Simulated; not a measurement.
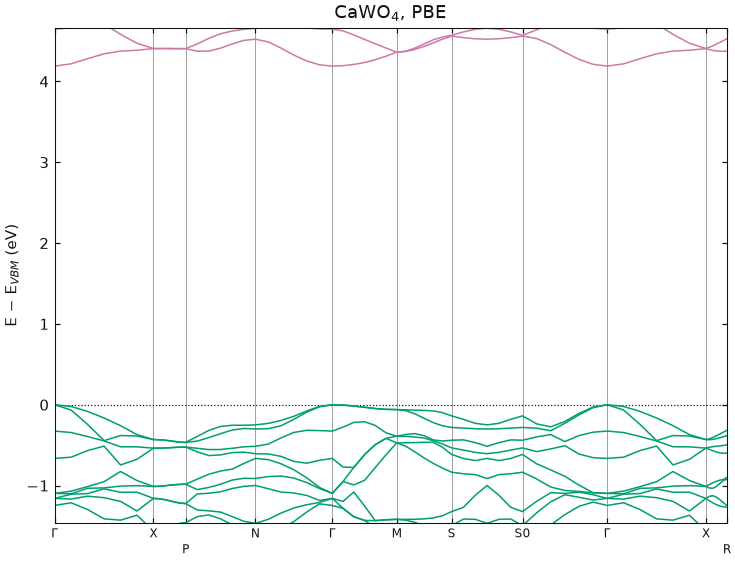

What does this figure show?

Band structure of CaWO₄, space group I4_1/a, 12 atoms in the cell, a database entry, rescaled. DFT with PBE, PAW plane waves, no spin polarisation, 6×6×6 k mesh, 420 eV cutoff, Fermi-Dirac smearing of 0.1 eV. Energies are counted from the top of the valence band. The path runs straight from each named point to the next. The path has few k points, so lines between them are rough.

The bands leave a gap. The gap along this path is 4.19 eV and direct: both edges lie at Γ. Two bands meet at the valence-band top at Γ: it is doubly degenerate (spin aside). The top valence band spans 0.5 eV and the lowest conduction band 0.4 eV. The direct gaps are 4.19 eV at Γ, 4.69 eV at R and 4.42 eV at M.

The atoms aren't at rest in this cell (largest force 0.3 eV/Å), so the relaxed material can differ. Spin-orbit coupling is left out, which matters for W.

Time and hardware: the run behind this (12 atoms in its input) took 1.8 min on one thread (processor not recorded). The program was a development build.
